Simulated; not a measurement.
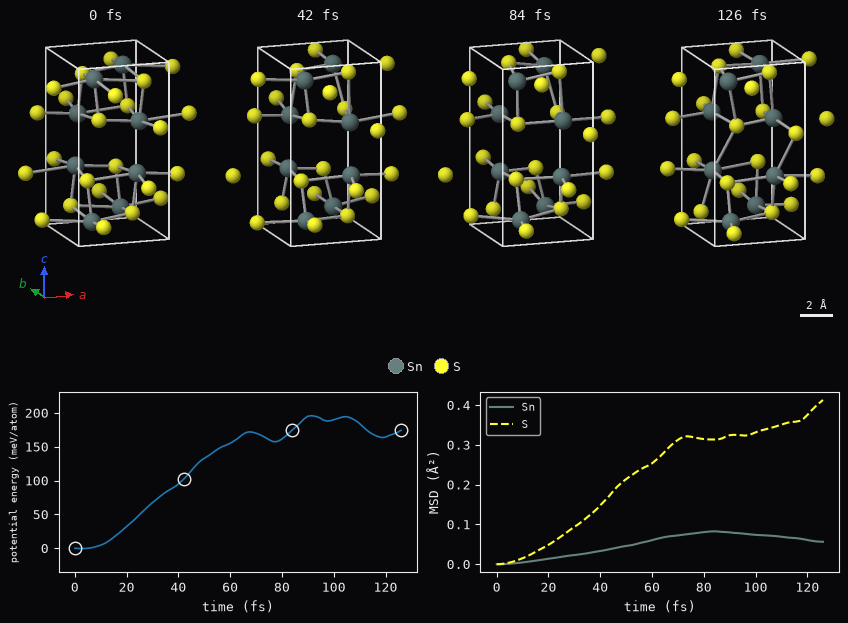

First-principles dynamics of a 16-atom cell of SnS (set up in Pnma), 126 fs long. Frames and the history of the run. Style: ball-and-stick. Shown: the simulation cell, slightly off an axis. Bonds to atoms that aren't drawn are left out.

Theory: DFT PBE, scalar-relativistic, plane waves, PAW. Run with plane-wave cutoff 420 eV; k-point mesh 2 × 2 × 1; Fermi-Dirac smearing 0.224 eV; volume 1.1 times that of the reference crystal; Langevin thermostat (NVT); set temperature 2600 K; time step 1.5 fs; friction 0.05 per fs.

Input file:
```yaml
crystal:
  lattice:
    - [0.0, -4.1807344676, -4.3789322498]
    - [0.0, -4.1807344676, 4.3789322498]
    - [-11.685410907, 0.0, 0.0]
  atoms:
    - { symbol: Sn, position: [0.32595, 0.42405, 0.878] }
    - { symbol: Sn, position: [0.82595, 0.92405, 0.878] }
    - { symbol: Sn, position: [0.82595, 0.42405, 0.622] }
    - { symbol: Sn, position: [0.32595, 0.92405, 0.622] }
    - { symbol: Sn, position: [0.17405, 0.57595, 0.378] }
    - { symbol: Sn, position: [0.67405, 0.07595, 0.378] }
    - { symbol: Sn, position: [0.67405, 0.57595, 0.122] }
    - { symbol: Sn, position: [0.17405, 0.07595, 0.122] }
    - { symbol: S, position: [0.1355, 0.6145, 0.1493] }
    - { symbol: S, position: [0.6355, 0.1145, 0.1493] }
    - { symbol: S, position: [0.6355, 0.6145, 0.3507] }
    - { symbol: S, position: [0.1355, 0.1145, 0.3507] }
    - { symbol: S, position: [0.3645, 0.3855, 0.6493] }
    - { symbol: S, position: [0.8645, 0.8855, 0.6493] }
    - { symbol: S, position: [0.8645, 0.3855, 0.8507] }
    - { symbol: S, position: [0.3645, 0.8855, 0.8507] }
basis:
  ecutwfc: 420
kpoints:
  mp_grid: { grid: [2, 2, 1], shift: [0.5, 0.5, 0.0] }
hamiltonian:
  xc: pbe
scf:
  occupations: { method: fermi_dirac, width: 0.2241 }
  lower_state_search: "off"
  convergence: { dr2_threshold: 1.0e-07 }
output:
  forces: true
  stress: true
md:
  timestep: 1.5
  n_steps: 84
  ensemble: nvt_langevin
  temperature: 2600.0
  initial_velocities: maxwell_boltzmann
  seed: 81697
  friction: 0.05
```

Command:
```bash
dft run input.yaml --threads 4 --pin off --max-ram 5120MiB --backend cpu --events-out ev --progress --plain --runs-dir out
```

### What happens in this trajectory?

Root-mean-square distances from the starting positions over the second half, with the common drift of all atoms taken out: S 0.58 Å, Sn 0.27 Å. The run lasts only 126 fs, too short to tell vibration from diffusion. Over the second half the temperature averages 2514 K (spread ±489 K). The potential energy in the second half lies on average 177 meV per atom above the first frame. The mean pressure there is 2.1 GPa.

Time and hardware: the PBE dynamics run behind this (16 atoms in its input) took 2 min on 4 threads (processor not recorded). The program was a development build.
